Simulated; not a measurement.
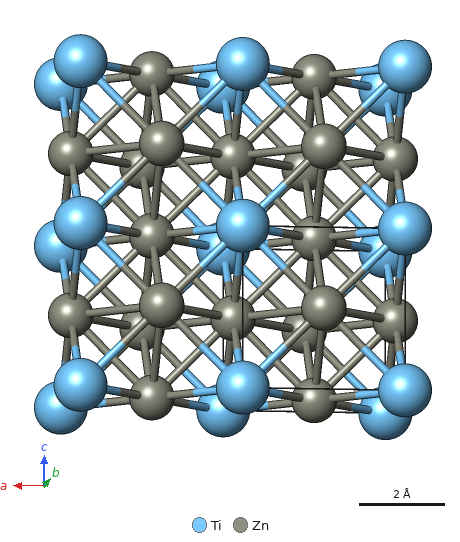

This is a crystal of TiZn$_{3}$ (set up in Pm-3m). A ball-and-stick model of the cell of the calculation, repeated 2 × 1 × 2 with one cell outlined, seen from a free direction.

Theory: DFT PBEsol, scalar-relativistic, plane waves, PAW. (plane-wave cutoff 420 eV; k-point mesh 10 × 10 × 10; occupations gaussian; smearing width 0.1 eV; no spin polarisation)

Now this is done to it. All lengths are scaled by +2.0 % (volume +6.0 %), the atoms keeping their fractional coordinates. No relaxation follows.

### What does the calculation give for the changed structure?

The energy rises by 16.7 meV per atom. Pressure: 0.0 GPa before, −5.8 GPa after. All forces vanish by symmetry. Both are metals. Near-neighbour distances before and after: Ti–Zn 2.726 → 2.779 Å, Zn–Zn 2.726 → 2.779 Å. The space group stays Pm-3m (No. 221).

Drawn alike, the variant:

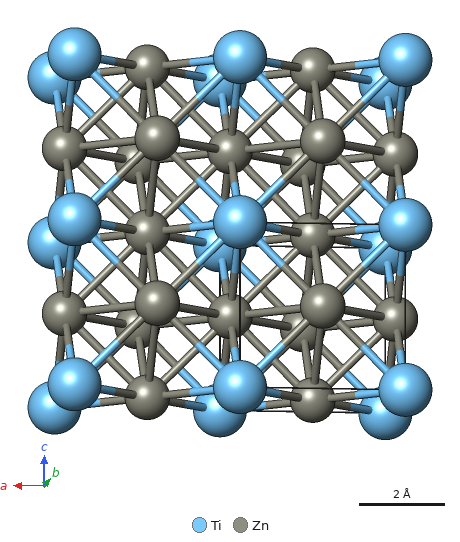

Timing: of two timed runs behind this (PBEsol single point; inputs of 4 atoms), the shorter took 8.7 s of wall time and the longer 36 s, on one thread of Arm Neoverse V1. The hosts were shared, so the times are rough. The program was a development build.
